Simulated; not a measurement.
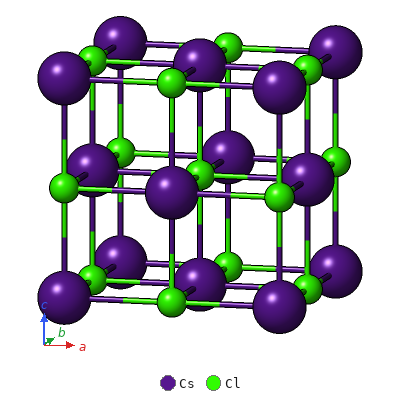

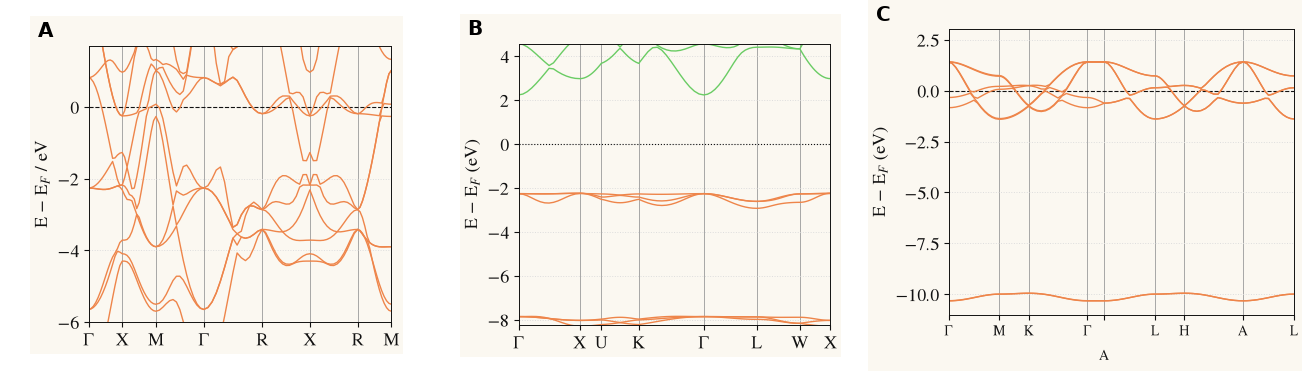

The first picture shows a structure, the second three computed band structures of different materials (energies from the Fermi level, put mid-gap where there is a gap). The structure was calculated with DFT, LDA, PAW with the program's default frozen-core files, scalar-relativistic, no spin polarisation.

**Which plot belongs to the structure shown?**

B. The structure is CsCl, space group Fm-3m, 2 atoms in the cell, and the calculation gives a gap of 4.5 eV. The others: A is NbRu, space group Pm-3m (No. 221), 2 atoms in the cell (PBEsol, metal); C is Bi, space group P6_3/mmc (No. 194), 2 atoms in the cell (PBEsol, metal).

Timing: 3 timed runs behind this (inputs of 2 atoms) needed 12 to 19 s of wall time each, on one thread of various Arm Neoverse and Intel Xeon processors. The hosts were shared with other jobs. The program was a development build.
